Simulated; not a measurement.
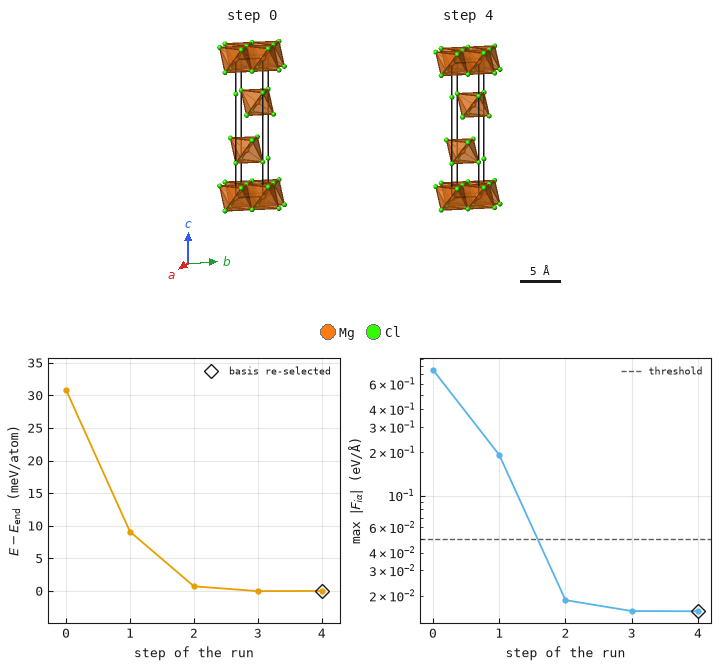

First and last geometry of a relaxation of crystalline MgCl$_{2}$ (set up in R-3m) (coarse preliminary run), with the history of the run. Style: polyhedral. Shown: the conventional cell (3 times the calculation's cell), slightly off an axis. Lengths and directions refer to the drawn axes.

All numbers below come from DFT LDA, scalar-relativistic, plane waves, PAW. Settings: plane-wave cutoff 420 eV; k-point mesh 6 × 6 × 6; occupations gaussian; smearing width 0.1 eV; no spin polarisation; cell and atoms relaxed; force threshold 0.05 eV/Å; at most 80 steps.

What do the curves and the structures tell?

It converged. The largest moves relative to the cell, 0.061 Å, are those of Cl atoms. Mg stays in place. Cell: a = b 3.596 → 3.564 Å (−0.9 %), c 17.589 → 17.100 Å (−2.8 %). Volume −4.5 %. Near-neighbour distances that change, for instance: Cl–Mg 2.541 → 2.468 Å. Among the angles between lasting bonds that change: Mg–Cl–Mg 90.1° → 92.4°, Cl–Mg–Cl 90.1° → 92.4°, Cl–Mg–Cl 89.9° → 87.6°. The space group stays R-3m (No. 166). Over 3 accepted moves (4 points after the start) the energy falls by 30.8 meV per atom. Largest force component: 0.75 eV/Å at the start, 0.016 eV/Å at the end. Pressure: −3.78 GPa at the start and 0.01 GPa at the end. At 1 point the geometry stayed and the basis and grid were re-selected for the new cell (energy shift of less than 0.05 meV per atom at most each time). The run took roughly 8 core-seconds on a shared host.
